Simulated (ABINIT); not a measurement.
**Geometry relaxation of HfB₂ (part 1 of 3)**

- system: HfB₂ (3 atoms in the cell)
- method: Kohn-Sham DFT of a periodic cell, PBE, SPMS NC PBE v1.0, no spin polarisation (ABINIT 10.8.3)

The structure derives from an entry of the Crystallography Open Database.

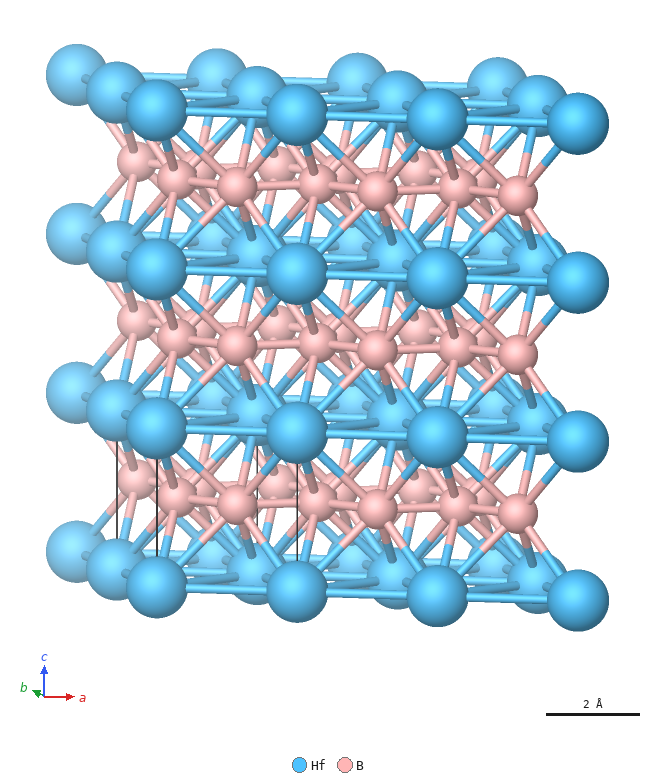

Fig. 1: The structure as given in the input (ball-and-stick view of the cell of the calculation, repeated 3 × 2 × 3, seen slightly off an axis). An atom can appear more than once, as a periodic image.

**Input**
```
# Pseudopotentials
pp_dirpath "./"
pseudos "72_Hf_12_2.3_3.0_pbe_n_v1.0.psp8, 05_B_3_1.5_1.7_pbe_n_v1.0.psp8"

# Structure
acell 3*1.0
rprim
     5.9337400313     0.0000000000     0.0000000000
    -2.9668700157     5.1387696066     0.0000000000
     0.0000000000     0.0000000000     6.5762469137
ntypat 2
znucl 72 5
natom 3
typat 1 2 2
chkprim 0
chksymtnons 0
tolsym 1.0e-6
xred
            0.0            0.0            0.0
            2/3            1/3            1/2
            1/3            2/3            1/2

# Plane-wave basis
ecut 30.0
ecutsm 0.5

# k points
kptopt 1
ngkpt 8 8 6
nshiftk 1
shiftk 0.0 0.0 0.0

# Exchange and correlation
ixc 11

# Bands and occupations
nband 13
occopt 3
tsmear 0.05 eV

# SCF cycle
nstep 80
tolvrs 1.0e-12

# Output
iomode 3
prteig 0
prtebands 0
prtwf 0
prtden 0

# Relaxation
ionmov 2
optcell 2
ntime 50
tolmxf 2.0e-5
dilatmx 1.08
```

Launched with:
```bash
mpirun --bind-to none -np 4 abinit run.abi > log 2>&1
```

**The program's output**
```
.Version 10.8.3 of ABINIT
 Symmetries : space group P6/m m m (#191); Bravais hP (primitive hexag.)
================================================================================
 Values of the parameters that define the memory need of the present run
     intxc =       0    ionmov =       2      iscf =       7    lmnmax =       8
     lnmax =       8     mgfft =      36  mpssoang =       4    mqgrid =    3001
     natom =       3  nloc_mem =       1    nspden =       1   nspinor =       1
    nsppol =       1      nsym =      24    n1xccc =    2501    ntypat =       2
    occopt =       3   xclevel =       2
       mpw =        1996          nfft =       36864          nkpt =          40
================================================================================
================================================================================

--------------------------------------------------------------------------------
------------- Echo of variables that govern the present computation ------------
--------------------------------------------------------------------------------
 -outvars: echo values of preprocessed input variables --------
            acell      1.0000000000E+00  1.0000000000E+00  1.0000000000E+00 Bohr
              amu      1.78490000E+02  1.08110000E+01
          chkprim           0
      chksymtnons           0
          dilatmx      1.08000000E+00
             ecut      3.00000000E+01 Hartree
           ecutsm      5.00000000E-01 Hartree
           ionmov           2
              ixc          11
         kptrlatt        8    0    0      0    8    0      0    0    6
          kptrlen      3.94574815E+01
            natom           3
            nband          13
            ngfft          32      32      36
             nkpt          40
            nstep          80
             nsym          24
            ntime          50
           ntypat           2
           occopt           3
          optcell           2
           prtden           0
        prtebands           0
           prteig           0
            prtwf           0
            rprim      5.9337400313E+00  0.0000000000E+00  0.0000000000E+00
                      -2.9668700157E+00  5.1387696066E+00  0.0000000000E+00
                       0.0000000000E+00  0.0000000000E+00  6.5762469137E+00
          spgroup         191
           tolmxf      2.00000000E-05
           tolsym      1.00000000E-06
           tolvrs      1.00000000E-12
           tsmear      1.83746611E-03 Hartree
            typat      1  2  2
           xangst      0.0000000000E+00  0.0000000000E+00  0.0000000000E+00
                       1.5699999989E+00  9.0643992202E-01  1.7399999988E+00
                      -1.7639474218E-11  1.8128798440E+00  1.7399999988E+00
            xcart      0.0000000000E+00  0.0000000000E+00  0.0000000000E+00
                       2.9668700156E+00  1.7129232022E+00  3.2881234569E+00
                      -3.3333775276E-11  3.4258464044E+00  3.2881234569E+00
             xred      0.0000000000E+00  0.0000000000E+00  0.0000000000E+00
                       6.6666666667E-01  3.3333333333E-01  5.0000000000E-01
                       3.3333333333E-01  6.6666666667E-01  5.0000000000E-01
            znucl       72.00000    5.00000

================================================================================

 chkinp: Checking input parameters for consistency.

================================================================================
== DATASET  1 ==================================================================

--- !DatasetInfo
iteration_state: {dtset: 1, }
dimensions: {natom: 3, nkpt: 40, mband: 13, nsppol: 1, nspinor: 1, nspden: 1, mpw: 1996, }
cutoff_energies: {ecut:  30.0, pawecutdg:  -1.0, }
electrons: {nelect:   1.80000000E+01, charge:   0.00000000E+00, occopt:   3.00000000E+00, tsmear:   1.83746611E-03, }
meta: {optdriver: 0, ionmov: 2, optcell: 2, iscf: 7, paral_kgb: 0, }
...

 Exchange-correlation functional for the present dataset will be:
  GGA: Perdew-Burke-Ernzerhof functional - ixc=11
  J.P.Perdew, K.Burke, M.Ernzerhof, PRL 77, 3865 (1996)

 Real(R)+Recip(G) space primitive vectors, cartesian coordinates (Bohr,Bohr^-1):
 R(1)=  5.9337400  0.0000000  0.0000000  G(1)=  0.1685278  0.0972996  0.0000000
 R(2)= -2.9668700  5.1387696  0.0000000  G(2)=  0.0000000  0.1945991  0.0000000
 R(3)=  0.0000000  0.0000000  6.5762469  G(3)=  0.0000000  0.0000000  0.1520624
 Unit cell volume ucvol=  2.0052373E+02 bohr^3
 Angles (23,13,12)=  9.00000000E+01  9.00000000E+01  1.20000000E+02 degrees

 getcut: wavevector=  0.0000  0.0000  0.0000  ngfft=  32  32  36
         ecut(hartree)=     34.992   => boxcut(ratio)=   2.02522

--- Pseudopotential description ------------------------------------------------
- pspini: atom type   1  psp file is ./72_Hf_12_2.3_3.0_pbe_n_v1.0.psp8
  72.00000  12.00000    210704                znucl, zion, pspdat
    8   11    3    4       600   0.00000      pspcod,pspxc,lmax,lloc,mmax,r2well
    5.99000000000000    5.40000000000000    0.00000000000000   rchrg,fchrg,qchrg
     nproj     2     2     2     2
     extension_switch     1

- pspini: atom type   2  psp file is ./05_B_3_1.5_1.7_pbe_n_v1.0.psp8
   5.00000   3.00000    210704                znucl, zion, pspdat
    8   11    1    4       600   0.00000      pspcod,pspxc,lmax,lloc,mmax,r2well
    5.99000000000000    2.90000000000000    0.00000000000000   rchrg,fchrg,qchrg
     nproj     2     2
     extension_switch     1

   7.96580990E+02                                ecore*ucvol(ha*bohr**3)
--------------------------------------------------------------------------------

================================================================================

=== [ionmov= 2] Broyden-Fletcher-Goldfarb-Shanno method (forces)
================================================================================

--- Iteration: ( 1/50) Internal Cycle: (1/1)
--------------------------------------------------------------------------------

---SELF-CONSISTENT-FIELD CONVERGENCE--------------------------------------------

--- !BeginCycle
iteration_state: {dtset: 1, itime: 1, icycle: 1, }
solver: {iscf: 7, nstep: 80, nline: 4, wfoptalg: 0, }
tolerances: {tolvrs: 1.00E-12, }
...

     iter   Etot(hartree)      deltaE(h)  residm     vres2
 ETOT  1  -62.385247468854    -6.239E+01 8.676E-02 4.269E+02
 ETOT  2  -62.455806000334    -7.056E-02 9.542E-02 1.018E+02
 ETOT  3  -62.472685782569    -1.688E-02 6.476E-03 5.059E-02
 ETOT  4  -62.472708241980    -2.246E-05 4.092E-03 1.711E-03
 ETOT  5  -62.472708548422    -3.064E-07 1.499E-03 1.405E-06
 ETOT  6  -62.472708549009    -5.869E-10 3.963E-03 5.238E-08
 ETOT  7  -62.472708549020    -1.111E-11 7.223E-04 1.576E-09
 ETOT  8  -62.472708549021    -4.903E-13 1.408E-03 2.934E-12
 ETOT  9  -62.472708549020     4.334E-13 7.850E-04 1.190E-14

 At SCF step    9       vres2   =  1.19E-14 < tolvrs=  1.00E-12 =>converged.

 Cartesian components of stress tensor (hartree/bohr^3)
  sigma(1 1)= -4.80503835E-05  sigma(3 2)=  0.00000000E+00
  sigma(2 2)= -4.80503838E-05  sigma(3 1)=  0.00000000E+00
  sigma(3 3)= -6.11152014E-05  sigma(2 1)=  1.92284833E-13

--- !ResultsGS
iteration_state: {dtset: 1, itime: 1, icycle: 1, }
comment   : Summary of ground state results
lattice_vectors:
- [  5.9337400,   0.0000000,   0.0000000, ]
- [ -2.9668700,   5.1387696,   0.0000000, ]
- [  0.0000000,   0.0000000,   6.5762469, ]
lattice_lengths: [   5.93374,    5.93374,    6.57625, ]
lattice_angles: [ 90.000,  90.000, 120.000, ] # degrees, (23, 13, 12)
lattice_volume:   2.0052373E+02
convergence: {deltae:  4.334E-13, res2:  1.190E-14, residm:  7.850E-04, diffor: null, }
etotal    :  -6.24727085E+01
entropy   :   0.00000000E+00
fermie    :   3.87357291E-01
cartesian_stress_tensor: # hartree/bohr^3
- [ -4.80503835E-05,   1.92284833E-13,   0.00000000E+00, ]
- [  1.92284833E-13,  -4.80503838E-05,   0.00000000E+00, ]
- [  0.00000000E+00,   0.00000000E+00,  -6.11152014E-05, ]
pressure_GPa:   1.5418E+00
xred      :
- [  0.0000E+00,   0.0000E+00,   0.0000E+00, Hf]
- [  6.6667E-01,   3.3333E-01,   5.0000E-01,  B]
- [  3.3333E-01,   6.6667E-01,   5.0000E-01,  B]
cartesian_forces: # hartree/bohr
- [ -2.36346618E-30,  -1.00976540E-29,  -0.00000000E+00, ]
- [  4.72693236E-31,   6.27692004E-30,  -0.00000000E+00, ]
- [  1.89077294E-30,   3.82073393E-30,  -0.00000000E+00, ]
force_length_stats: {min:   4.26298371E-30, max:   1.03705635E-29, mean:   6.97608019E-30, }
...

 Integrated electronic density in atomic spheres:
 ------------------------------------------------
 Atom  Sphere_radius  Integrated_density
    1        2.00000          8.50555319
    2        2.00000          2.70466904
    3        2.00000          2.70466904

---OUTPUT-----------------------------------------------------------------------

 Cartesian coordinates (xcart) [bohr]
  0.00000000000000E+00  0.00000000000000E+00  0.00000000000000E+00
  2.96687001563333E+00  1.71292320220000E+00  3.28812345685000E+00
 -3.33337752763327E-11  3.42584640440000E+00  3.28812345685000E+00
 Reduced coordinates (xred)
  0.00000000000000E+00  0.00000000000000E+00  0.00000000000000E+00
  6.66666666666667E-01  3.33333333333333E-01  5.00000000000000E-01
  3.33333333333333E-01  6.66666666666667E-01  5.00000000000000E-01
 Cartesian forces (fcart) [Ha/bohr]; max,rms= 1.00977E-29 4.28622E-30 (free atoms)
 -2.36346617759108E-30 -1.00976539704520E-29 -0.00000000000000E+00
  4.72693235518215E-31  6.27692003567668E-30 -0.00000000000000E+00
  1.89077294207286E-30  3.82073393477531E-30 -0.00000000000000E+00
 Gradient of E wrt nuclear positions in reduced coordinates (gred)
  1.40241938705958E-29  4.48774203859065E-29  0.00000000000000E+00
 -2.80483877411915E-30 -3.08532265153107E-29 -0.00000000000000E+00
 -1.12193550964766E-29 -1.40241938705958E-29 -0.00000000000000E+00
 Scale of Primitive Cell (acell) [bohr]
  1.00000000000000E+00  1.00000000000000E+00  1.00000000000000E+00
 Real space primitive translations (rprimd) [bohr]
  5.93374003130000E+00  0.00000000000000E+00  0.00000000000000E+00
 -2.96687001570000E+00  5.13876960660000E+00  0.00000000000000E+00
  0.00000000000000E+00  0.00000000000000E+00  6.57624691370000E+00
 Unitary Cell Volume (ucvol) [Bohr^3]=  2.00523729286308E+02
 Angles (23,13,12)= [degrees]
  9.00000000000000E+01  9.00000000000000E+01  1.20000000000218E+02
 Lengths [Bohr]
  5.93374003130000E+00  5.93374003136097E+00  6.57624691370000E+00
 Stress tensor in cartesian coordinates (strten) [Ha/bohr^3]
 -4.80503834695278E-05  1.92284832742256E-13  0.00000000000000E+00
  1.92284832742256E-13 -4.80503837889598E-05  0.00000000000000E+00
  0.00000000000000E+00  0.00000000000000E+00 -6.11152013835214E-05
 Total energy (etotal) [Ha]= -6.24727085490203E+01

--- Iteration: ( 2/50) Internal Cycle: (1/1)
--------------------------------------------------------------------------------

---SELF-CONSISTENT-FIELD CONVERGENCE--------------------------------------------

--- !BeginCycle
iteration_state: {dtset: 1, itime: 2, icycle: 1, }
solver: {iscf: 7, nstep: 80, nline: 4, wfoptalg: 0, }
tolerances: {tolvrs: 1.00E-12, }
...

     iter   Etot(hartree)      deltaE(h)  residm     vres2
 ETOT  1  -62.472617214049    -6.247E+01 7.213E-04 7.552E-01
 ETOT  2  -62.472713587288    -9.637E-05 5.571E-04 1.571E-01
 ETOT  3  -62.472739581893    -2.599E-05 4.864E-04 4.387E-04
 ETOT  4  -62.472739652055    -7.016E-08 3.709E-04 2.296E-06
 ETOT  5  -62.472739652460    -4.051E-10 3.045E-04 1.286E-08
 ETOT  6  -62.472739652463    -2.586E-12 2.271E-04 5.346E-10
 ETOT  7  -62.472739652462     6.537E-13 1.789E-04 1.584E-12
 ETOT  8  -62.472739652463    -7.603E-13 1.819E-04 7.265E-15

 At SCF step    8       vres2   =  7.26E-15 < tolvrs=  1.00E-12 =>converged.

 Cartesian components of stress tensor (hartree/bohr^3)
  sigma(1 1)= -7.59474136E-06  sigma(3 2)=  0.00000000E+00
  sigma(2 2)= -7.59474168E-06  sigma(3 1)=  0.00000000E+00
  sigma(3 3)= -2.07051875E-05  sigma(2 1)=  1.90870582E-13
```
